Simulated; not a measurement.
Geometry relaxation, with input and output: Ge4Si (part 1 of 2)

The run: geometry relaxation of Ge4Si (slab, 5 atoms in the cell). Method and program: DFT PBE, scalar-relativistic, plane waves, PAW, PAW set soft_1, no spin polarisation.

The structure derives from an entry of the Crystallography Open Database. The input holds or restrains some coordinates. Figures and captions count atoms from 1; the log counts them from 0 in places.

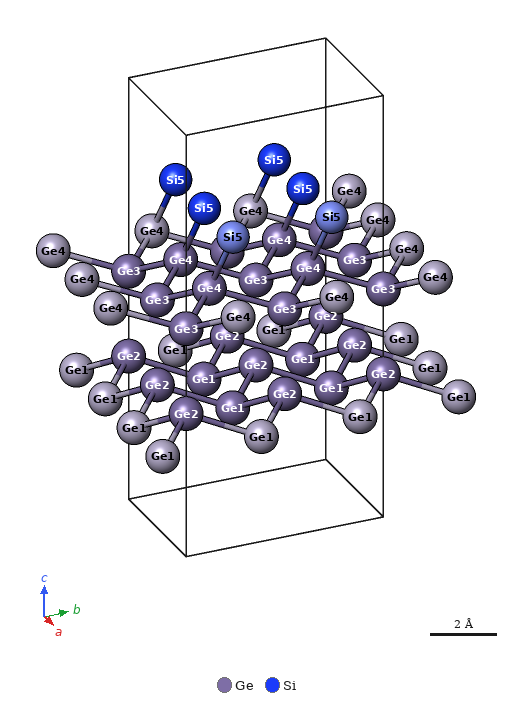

The structure as given in the input (ball-and-stick view of the 2 × 2 repeat of the cell, with the vacuum cut short, seen slightly off an axis; neighbours outside the cell are drawn fainter; atoms are numbered from 1 in the order of the input). An atom can appear more than once, as a periodic image.

Input file
```yaml
crystal:
  lattice:
    - [4.0740542171, 0.0, 0.0]
    - [-2.0370271085, 3.5282344484, 0.0]
    - [0.0, 0.0, 19.7403205846]
  atoms:
    - { symbol: Ge, position: [0.3333333333, 0.6666666667, 0.2026309544] }
    - { symbol: Ge, position: [0.0, 0.0, 0.24475858] }
    - { symbol: Ge, position: [0.0, 0.0, 0.3792011874] }
    - { symbol: Ge, position: [0.6666666667, 0.3333333333, 0.4174360061] }
    - { symbol: Si, position: [1.1111111111, 0.4444444444, 0.515252513] }
basis:
  ecutwfc: 420
kpoints:
  mp_grid: { grid: [9, 9, 1] }
hamiltonian:
  xc: pbe
  pseudopotentials: { kind: paw, paw: { folder: soft_1 } }
scf:
  occupations: { method: gaussian, width: 0.1 }
output:
  forces: true
  eigenvalues: true
relax:
  adjacent_minimum: "off"
  f_tol: 0.025
  max_steps: 16
  constraints: [{ sites: [0, 1, 2, 3] }, { sites: [4], fix: xy }]
efield:
  axis: 3
  dipole_correction: true
  ramp_width: 0.04
```

Run as:
```bash
dft run input.yaml --threads 2 --pin off --max-ram 6144MiB --backend cpu --events-out ev --progress --plain --runs-dir out
```

Output
```
Engine: dft, aarch64-unknown-linux-gnu
Pseudopotentials: kind: paw
Pseudopotential: Ge, paw, valence charge 14, recommended cutoff 420 eV (normal), [file]
Pseudopotential: Si, paw, valence charge 4, recommended cutoff 420 eV (normal), [file]
Functional definition: PBE
  parameter kappa = 0.804
  parameter beta = 0.06672455060314922
  exchange = pbe_x(kappa = kappa, mu = beta*pi^2/3)
  correlation = pbe_c(beta = beta)
Crystal: 5 atoms, lattice volume = 283.752 Å³
Basis set: ecut = 420 eV, 5537 PW (Γ), exchange–correlation on 60×60×270 points (8 copies of the dense FFT grid, shifted against one another)
Bands: 36, of which v1, the nominal top of the filled ones, is band 30 counted from 1 (29 counted from 0)
Symmetry: 1 space group operations
Space group: P1 (ITA 1), of the structure as read, at distance tolerance 6.6e-5 Å
k-points: 41 of 81 (time reversal used)
Non-local potential: Ge, projectors of the file, l = 0: 2, l = 1: 2, l = 2: 3, l = 3: 1
Non-local potential: Si, projectors of the file, l = 0: 2, l = 1: 2, l = 2: 1
PAW form: soft (Blöchl's): semilocal exchange-correlation on the pseudo side does not see the compensation charge
PAW one-centre angular grid: Ge, 590 points (default); XC on 64 Gauss nodes
PAW one-centre angular grid: Si, 110 points (default); XC on 64 Gauss nodes
Initial density: superposition of atomic densities (neutral atoms: chi_scale 0, normalization atom)
Initial wavefunctions: pseudopotential atomic-orbital guess
Functional: x = pbe(κ = 0.804, μ = 0.2195149727645171), c = pbe(β = 0.06672455060314922)
SCF iter   1: F=—  HF=-17812.725470 eV  |F-HF|=—  |Δ(HF+E_count)|=         —  Δρ=1.91e-2  dr2=4.15e0  ethr=3.10e-3  p=0.000 e·Å  D=4.55e-7 V/Å  ΔV_dip=-0.00 eV  dr2_dipole=1.54e0  V_vac-E_F(+/−)=5.49/5.49 eV  ⟨swp⟩=7.2  Hψ=6404  notcnv=0
efield: sawtooth ramp at fractional position 0.8389 (placed from the atoms, in the widest stretch of the axis that holds none; the zero of the levels goes with the place), width 0.0400; the density the first Hamiltonian is built on has a dipole p = 0.000 e·Å; the dipole correction subtracts the counter field D = 4.55e-7 V/Å, which shifts the + side's vacuum level by -0.00 eV against the − side's; the planar-averaged density in the ramp window peaks in size at 1.3e-6 e/Å³
preconditioner: auto → LDOS  [metal: Δε(μ)=0.067 eV  Ē_g=7.332 eV  σ=0.100 eV  W_gap=0.33  n_scr=54 (ndim 8)  ℏωp=9.9 eV  f_vac=0.511  D(μ)=2.35/eV (n_scr^D=6)  β→1.0]
SCF iter   2: F=—  HF=-17812.407565 eV  |F-HF|=—  |Δ(HF+E_count)|=   3.18e-1  Δρ=5.29e-3  dr2=4.36e-1  ethr=3.10e-3  p=0.049 e·Å  D=3.15e-2 V/Å  ΔV_dip=-0.62 eV  dr2_dipole=2.48e-1  V_vac-E_F(+/−)=4.28/4.90 eV  ⟨swp⟩=3.0  Hψ=2284  notcnv=0  defer=45
SCF iter   3: F=—  HF=-17812.388320 eV  |F-HF|=—  |Δ(HF+E_count)|=   1.92e-2  Δρ=1.76e-3  dr2=6.05e-2  ethr=7.27e-4  p=0.015 e·Å  D=9.55e-3 V/Å  ΔV_dip=-0.19 eV  dr2_dipole=2.85e-2  V_vac-E_F(+/−)=4.56/4.75 eV  ⟨swp⟩=2.8  Hψ=2530  notcnv=0  defer=44
SCF iter   4: F=—  HF=-17812.382598 eV  |F-HF|=—  |Δ(HF+E_count)|=   5.72e-3  Δρ=5.49e-4  dr2=7.41e-3  ethr=1.01e-4  p=0.016 e·Å  D=1.04e-2 V/Å  ΔV_dip=-0.21 eV  dr2_dipole=3.39e-3  V_vac-E_F(+/−)=4.49/4.70 eV  ⟨swp⟩=2.1  Hψ=2958  notcnv=0  defer=42
SCF iter   5: F=—  HF=-17812.382280 eV  |F-HF|=—  |Δ(HF+E_count)|=   3.17e-4  Δρ=1.94e-4  dr2=1.36e-4  ethr=1.23e-5  p=0.017 e·Å  D=1.09e-2 V/Å  ΔV_dip=-0.22 eV  dr2_dipole=1.19e-6  V_vac-E_F(+/−)=4.46/4.68 eV  ⟨swp⟩=2.4  Hψ=2681  notcnv=0  defer=42
SCF iter   6: F=-17812.382229 eV  HF=-17812.382230 eV  |F-HF|=4.21e-7  |Δ(HF+E_count)|=   5.07e-5  Δρ=4.47e-5  dr2=1.08e-5  ethr=2.60e-8  p=0.016 e·Å  D=1.03e-2 V/Å  ΔV_dip=-0.20 eV  dr2_dipole=3.32e-6  V_vac-E_F(+/−)=4.46/4.67 eV  ⟨swp⟩=11.6  Hψ=8161  notcnv=0
SCF 1 converged in 6 iterations: F = -17812.382229 eV  dr2 = 1.08e-5
  greatest PAW one-centre occupation: 0.998 electrons in one spin orbital (limit 2), on the Ge atom at site 2 (counted from 0), in its partial waves of l = 2
relax step   1: F+E_penalty+E_count = -17812.38222937 eV  Δ(F+E_penalty+E_count) = +0.000e0 eV  max|allowed force component| = 4.958e-1 eV/Å  Δτ_max = 0.0000 Å  (6 SCF iters, dr2 threshold 1.56e-5 eV, accepted)
Initial density: handed on by an earlier stage of this run
Initial wavefunctions: those handed on with the density
iter 1 solved again at ethr=4.91e-5 eV; its pass at ethr=3.10e-3 eV (dr2=2.94e-2 eV) is discarded
SCF iter   1: F=—  HF=-17812.424460 eV  |F-HF|=—  |Δ(HF+E_count)|=         —  Δρ=1.63e-3  dr2=3.26e-2  ethr=4.91e-5  p=0.016 e·Å  D=1.03e-2 V/Å  ΔV_dip=-0.20 eV  dr2_dipole=1.06e-2  V_vac-E_F(+/−)=4.49/4.70 eV  ⟨swp⟩=2.0  Hψ=4788  notcnv=0  defer=41
efield: sawtooth ramp at fractional position 0.8389 (handed on by an earlier solve), width 0.0400; the density the first Hamiltonian is built on has a dipole p = 0.016 e·Å; the dipole correction subtracts the counter field D = 1.03e-2 V/Å, which shifts the + side's vacuum level by -0.20 eV against the − side's; the planar-averaged density in the ramp window peaks in size at 1.8e-6 e/Å³
preconditioner: auto → LDOS  [metal: Δε(μ)=0.017 eV  Ē_g=7.211 eV  σ=0.100 eV  W_gap=0.10  n_scr=54 (ndim 8)  ℏωp=9.9 eV  f_vac=0.527  D(μ)=2.31/eV (n_scr^D=6)  β→1.0]
SCF iter   2: F=—  HF=-17812.422440 eV  |F-HF|=—  |Δ(HF+E_count)|=   2.02e-3  Δρ=6.50e-4  dr2=1.11e-2  ethr=4.91e-5  p=0.013 e·Å  D=8.47e-3 V/Å  ΔV_dip=-0.17 eV  dr2_dipole=4.80e-3  V_vac-E_F(+/−)=4.51/4.68 eV  ⟨swp⟩=2.0  Hψ=1720  notcnv=0  defer=41
SCF iter   3: F=—  HF=-17812.421713 eV  |F-HF|=—  |Δ(HF+E_count)|=   7.27e-4  Δρ=1.56e-4  dr2=1.87e-4  ethr=1.85e-5  p=0.016 e·Å  D=1.03e-2 V/Å  ΔV_dip=-0.20 eV  dr2_dipole=1.08e-5  V_vac-E_F(+/−)=4.48/4.69 eV  ⟨swp⟩=2.0  Hψ=1575  notcnv=0  defer=41
SCF iter   4: F=—  HF=-17812.421718 eV  |F-HF|=—  |Δ(HF+E_count)|=   4.31e-6  Δρ=5.93e-5  dr2=2.06e-5  ethr=3.12e-7  p=0.017 e·Å  D=1.06e-2 V/Å  ΔV_dip=-0.21 eV  dr2_dipole=4.01e-7  V_vac-E_F(+/−)=4.48/4.69 eV  ⟨swp⟩=2.0  Hψ=1871  notcnv=0  defer=41
SCF iter   5: F=-17812.421718 eV  HF=-17812.421718 eV  |F-HF|=4.08e-8  |Δ(HF+E_count)|=   8.72e-7  Δρ=1.72e-5  dr2=1.47e-6  ethr=2.56e-8  p=0.017 e·Å  D=1.06e-2 V/Å  ΔV_dip=-0.21 eV  dr2_dipole=9.83e-8  V_vac-E_F(+/−)=4.48/4.69 eV  ⟨swp⟩=13.3  Hψ=6507  notcnv=0
SCF 2 converged in 5 iterations: F = -17812.421718 eV  dr2 = 1.47e-6
relax step   2: F+E_penalty+E_count = -17812.42171844 eV  Δ(F+E_penalty+E_count) = -3.949e-2 eV  max|allowed force component| = 1.873e-1 eV/Å  Δτ_max = 0.1128 Å  (5 SCF iters, dr2 threshold 1.54e-5 eV, accepted)
SCF iter   1: F=—  HF=-17812.428033 eV  |F-HF|=—  |Δ(HF+E_count)|=         —  Δρ=1.01e-3  dr2=1.48e-2  ethr=1.79e-4  p=0.017 e·Å  D=1.06e-2 V/Å  ΔV_dip=-0.21 eV  dr2_dipole=5.10e-3  V_vac-E_F(+/−)=4.50/4.71 eV  ⟨swp⟩=3.8  Hψ=2986  notcnv=0  defer=42
efield: sawtooth ramp at fractional position 0.8389 (handed on by an earlier solve), width 0.0400; the density the first Hamiltonian is built on has a dipole p = 0.017 e·Å; the dipole correction subtracts the counter field D = 1.06e-2 V/Å, which shifts the + side's vacuum level by -0.21 eV against the − side's; the planar-averaged density in the ramp window peaks in size at 1.8e-6 e/Å³
preconditioner: auto → LDOS  [metal: Δε(μ)=0.049 eV  Ē_g=20.248 eV  σ=0.100 eV  W_gap=0.27  n_scr=54 (ndim 8)  ℏωp=17.1 eV  f_vac=0.531  D(μ)=2.56/eV (n_scr^D=8)  β→1.0]
SCF iter   2: F=—  HF=-17812.427056 eV  |F-HF|=—  |Δ(HF+E_count)|=   9.76e-4  Δρ=3.71e-4  dr2=2.83e-3  ethr=2.46e-5  p=0.015 e·Å  D=9.70e-3 V/Å  ΔV_dip=-0.19 eV  dr2_dipole=1.20e-3  V_vac-E_F(+/−)=4.50/4.70 eV  ⟨swp⟩=1.9  Hψ=1902  notcnv=0  defer=41
SCF iter   3: F=—  HF=-17812.426876 eV  |F-HF|=—  |Δ(HF+E_count)|=   1.80e-4  Δρ=1.07e-4  dr2=9.51e-5  ethr=4.72e-6  p=0.017 e·Å  D=1.06e-2 V/Å  ΔV_dip=-0.21 eV  dr2_dipole=5.43e-6  V_vac-E_F(+/−)=4.49/4.70 eV  ⟨swp⟩=2.0  Hψ=1695  notcnv=0  defer=41
SCF iter   4: F=—  HF=-17812.426904 eV  |F-HF|=—  |Δ(HF+E_count)|=   2.80e-5  Δρ=3.92e-5  dr2=7.87e-6  ethr=1.59e-7  p=0.017 e·Å  D=1.08e-2 V/Å  ΔV_dip=-0.21 eV  dr2_dipole=5.47e-8  V_vac-E_F(+/−)=4.49/4.70 eV  ⟨swp⟩=2.6  Hψ=2305  notcnv=0  defer=41
SCF iter   5: F=-17812.426905 eV  HF=-17812.426905 eV  |F-HF|=2.12e-7  |Δ(HF+E_count)|=   8.35e-7  Δρ=1.14e-5  dr2=6.61e-7  ethr=3.65e-9  p=0.017 e·Å  D=1.09e-2 V/Å  ΔV_dip=-0.21 eV  dr2_dipole=8.14e-8  V_vac-E_F(+/−)=4.49/4.70 eV  ⟨swp⟩=12.6  Hψ=7119  notcnv=0
SCF 3 converged in 5 iterations: F = -17812.426905 eV  dr2 = 6.61e-7
relax step   3: F+E_penalty+E_count = -17812.42690468 eV  Δ(F+E_penalty+E_count) = -5.186e-3 eV  max|allowed force component| = 3.017e-2 eV/Å  Δτ_max = 0.0647 Å  (5 SCF iters, dr2 threshold 2.19e-6 eV, accepted)
SCF iter   1: F=—  HF=-17812.427021 eV  |F-HF|=—  |Δ(HF+E_count)|=         —  Δρ=1.31e-4  dr2=2.84e-4  ethr=4.01e-6  p=0.017 e·Å  D=1.09e-2 V/Å  ΔV_dip=-0.21 eV  dr2_dipole=1.09e-4  V_vac-E_F(+/−)=4.49/4.70 eV  ⟨swp⟩=2.0  Hψ=2560  notcnv=0  defer=11
efield: sawtooth ramp at fractional position 0.8389 (handed on by an earlier solve), width 0.0400; the density the first Hamiltonian is built on has a dipole p = 0.017 e·Å; the dipole correction subtracts the counter field D = 1.09e-2 V/Å, which shifts the + side's vacuum level by -0.21 eV against the − side's; the planar-averaged density in the ramp window peaks in size at 1.7e-6 e/Å³
preconditioner: auto → LDOS  [metal: Δε(μ)=0.052 eV  Ē_g=20.252 eV  σ=0.100 eV  W_gap=0.29  n_scr=54 (ndim 8)  ℏωp=17.1 eV  f_vac=0.530  D(μ)=2.42/eV (n_scr^D=6)  β→1.0]
SCF iter   2: F=—  HF=-17812.427005 eV  |F-HF|=—  |Δ(HF+E_count)|=   1.64e-5  Δρ=5.35e-5  dr2=6.90e-5  ethr=4.73e-7  p=0.017 e·Å  D=1.11e-2 V/Å  ΔV_dip=-0.22 eV  dr2_dipole=2.95e-5  V_vac-E_F(+/−)=4.49/4.70 eV  ⟨swp⟩=1.7  Hψ=1864  notcnv=0  defer=10
SCF iter   3: F=—  HF=-17812.427036 eV  |F-HF|=—  |Δ(HF+E_count)|=   3.10e-5  Δρ=1.21e-5  dr2=1.04e-6  ethr=1.15e-7  p=0.017 e·Å  D=1.10e-2 V/Å  ΔV_dip=-0.22 eV  dr2_dipole=2.67e-8  V_vac-E_F(+/−)=4.49/4.70 eV  ⟨swp⟩=2.0  Hψ=1620  notcnv=0  defer=10
SCF iter   4: F=-17812.427036 eV  HF=-17812.427036 eV  |F-HF|=6.82e-9  |Δ(HF+E_count)|=   3.02e-8  Δρ=3.88e-6  dr2=8.45e-8  ethr=1.67e-10  p=0.017 e·Å  D=1.10e-2 V/Å  ΔV_dip=-0.22 eV  dr2_dipole=2.40e-9  V_vac-E_F(+/−)=4.49/4.70 eV  ⟨swp⟩=11.7  Hψ=7161  notcnv=0
SCF 4 converged in 4 iterations: F = -17812.427036 eV  dr2 = 8.45e-8
relax step   4: F+E_penalty+E_count = -17812.42703552 eV  Δ(F+E_penalty+E_count) = -1.308e-4 eV  max|allowed force component| = 1.415e-3 eV/Å  Δτ_max = 0.0083 Å  (4 SCF iters, accepted)
```

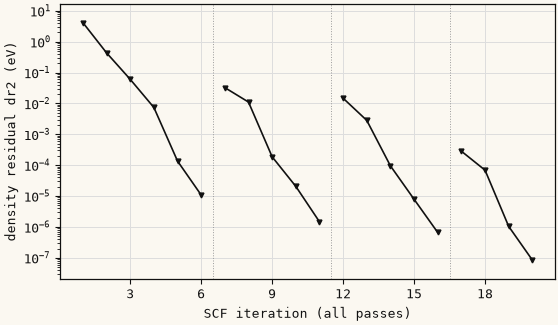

Convergence of the self-consistent field: density residual dr2 against the SCF iteration. The dotted lines part the SCF passes of the relaxation: geometry steps, rejected trials and re-solves on a re-selected basis. The passes take 6, 5, 5 and 4 iterations.

Cost: the PBE relaxation behind this (5 atoms in its input) needed 2 min on 2 threads of Arm Neoverse N1, with a peak memory of 0.66 GiB. The host was shared with other jobs. The program was a development build.
